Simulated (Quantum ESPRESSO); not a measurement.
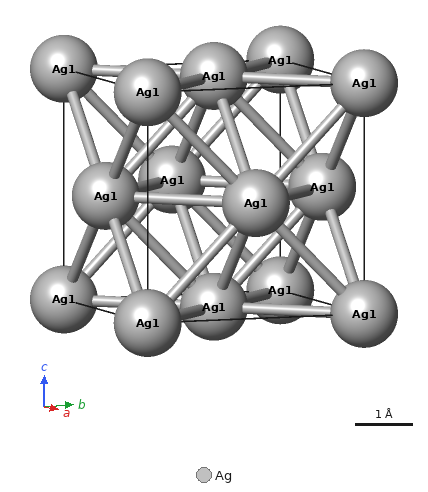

Fig. 1: The structure as given in the input (ball-and-stick view of the cell 4 times as large as that of the calculation, set on its symmetry axes, seen slightly off an axis; atoms are numbered from 1 in the order of the input). Near neighbours in the crystal (not all of them lie inside the picture): Ag has 12 Ag at 2.89 Å.

Fields calculation of Ag

Ag (Fm-3m, 1 atom in the cell), set up with Kohn-Sham DFT of a periodic cell, B3LYP with D3, SG15 PBE 1.2 (Quantum ESPRESSO 7.5).

The structure derives from an entry of the Crystallography Open Database.

### Input
```
&CONTROL
  calculation = 'scf'
  prefix = 'pwscf'
  outdir = './tmp'
  pseudo_dir = './pseudo'
  tprnfor = .true.
  tstress = .true.
  disk_io = 'low'
/
&SYSTEM
  space_group = 225
  A = 4.0855
  nat = 1
  ntyp = 1
  ecutwfc = 70
  nbnd = 17
  input_dft = 'b3lyp'
  occupations = 'smearing'
  smearing = 'fd'
  degauss = 0.00367493
  nspin = 2
  starting_magnetization(1) = 0.0263
  nqx1 = 3
  nqx2 = 3
  nqx3 = 3
  ecutfock = 105
  vdw_corr = 'grimme-d3'
  dftd3_version = 3
  exxdiv_treatment = 'vcut_spherical'
  x_gamma_extrapolation = .false.
/
&ELECTRONS
  conv_thr = 1d-07
  electron_maxstep = 120
  mixing_beta = 0.3
  adaptive_thr = .true.
  mixing_mode = 'local-TF'
  diago_david_ndim = 4
/
ATOMIC_SPECIES
Ag   107.8682 Ag_ONCV_PBE-1.2.upf
ATOMIC_POSITIONS crystal_sg
Ag     0.0000000000    0.0000000000    0.0000000000
K_POINTS automatic
6 6 6 0 0 0
```

Launched with:
```bash
OMP_NUM_THREADS=1 mpirun -n 2 pw.x -in pw.in > pw.out
```

### Log
```
This program is part of the open-source Quantum ESPRESSO suite
     for quantum simulation of materials; please cite
         "P. Giannozzi et al., J. Phys.:Condens. Matter 21 395502 (2009);
         "P. Giannozzi et al., J. Phys.:Condens. Matter 29 465901 (2017);
         "P. Giannozzi et al., J. Chem. Phys. 152 154105 (2020);
          URL
     in publications or presentations arising from this work. More details at

     IMPORTANT: XC functional enforced from input :
     Exchange-correlation= B3LYP
                           (   7  12   9   7   0   0   0)
     EXX-fraction              =        0.20
     Any further DFT definition will be discarded
     Please, verify this is what you really want

     Subspace diagonalization in iterative solution of the eigenvalue problem:
     a serial algorithm will be used

     EXX: q-point mesh:     3    3    3
     EXX: setup a grid of 189 q-points centered on each k-point
     (set verbosity='high' to see the list)

 %%%%%%%%%%%%%%%%%%%%%%%%%%%%%%%%%%%%%%%%%%%%%%%%%%%%%%%%%%%%%%%%%%%%%%%%%%%%%%
     Error in routine vcut_init (1):
     'vcut' Coulomb cutoff with non-orthogonal axis untested
 %%%%%%%%%%%%%%%%%%%%%%%%%%%%%%%%%%%%%%%%%%%%%%%%%%%%%%%%%%%%%%%%%%%%%%%%%%%%%%

     stopping ...

"abort". This may have caused other processes in the application to be
```

### Outcome

- outcome: refused by the program
- space group (tolerance 0.01 Å): Fm-3m (225)
- hardware: 2 threads of INTEL XEON PLATINUM @ 2.10GHz (Emerald Rapids), 24 GiB of memory available, shared host

Settings noted for this run: exxdiv_treatment set to vcut_spherical; x_gamma_extrapolation set to false; mixing_mode set to local-TF; diago_david_ndim set to 4. The program refused the input: “vcut_init (1): 'vcut' Coulomb cutoff with non-orthogonal axis untested”

Timing: the Quantum ESPRESSO run behind this lasted 0.63 s of wall time on 2 MPI ranks of Intel Xeon Platinum 8581C (Emerald Rapids). The machine was shared with other jobs.
